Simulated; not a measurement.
System: YHSe, space group P-6m2 (No. 187), 3 atoms in the cell, relaxed with r2SCAN; a = 3.839 Å, c = 3.919 Å (hexagonal axes). Starting point: r2SCAN, built-in PAW set, no spin polarisation, no spin-orbit coupling, 6×6×4 k mesh, 500 eV cutoff, fixed occupations. Many-body step: G0W0 with empty bands 188, screening cutoff 140 eV and frequency treatment contour deformation.

In r2SCAN the smallest gap over these k points is 2.07 eV, with direct gaps of 2.34 eV at A, 3.33 eV at K and 3.47 eV at Γ.

Q: What does G0W0 give?

A: Over the k points that were corrected, the smallest gap goes from 2.07 eV in r2SCAN (A to Γ) to 2.66 eV in G0W0 (A to Γ), a change of +0.59 eV (+28 %). Counted from the valence top, the lowest empty level moves by +0.85 eV at A, +0.84 eV at K and +0.59 eV at Γ; over the 10 points that were corrected the shifts run from +0.59 to +0.88 eV: a spread of 0.29 eV on a mean of 0.76 eV, so one scissor shift doesn't describe this level. Only two empty levels a point were corrected, so a higher one could drop under them. Down to 2.3 eV under the top, the filled levels keep their spacing within a few percent.

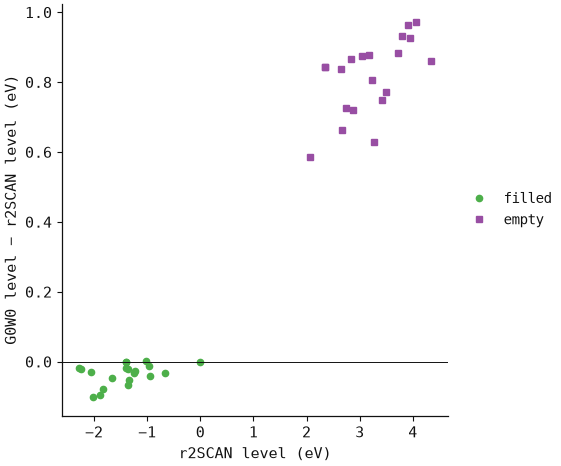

Change of each level from r2SCAN to G0W0 against its r2SCAN energy, both sets counted from their own valence top.

| k point | r2SCAN direct gap (eV) | G0W0 direct gap (eV) |
| --- | --- | --- |
| A | 2.34 | 3.19 |
| K | 3.33 | 4.20 |
| Γ | 3.47 | 4.05 |

Spin-orbit coupling is left out, which matters for Se. The k mesh is thin for GW. The PAW data sets were made with another functional. The cell comes from a database of computed structures, and whether it is the stable form of this composition wasn't checked. Bands, cutoffs and mesh are finite, so these values aren't at the basis limit.

Cost: the run behind this (3 atoms in its input) took 3 min of wall time on 2 threads of Arm Neoverse V1, with a peak memory of 0.65 GiB. Command: `dft run input.yaml --threads 2 --pin off --max-ram 3686MiB --backend cpu --events-out ev --progress --plain --runs-dir out`. The host was shared, so the time is rough. The program was a development build.
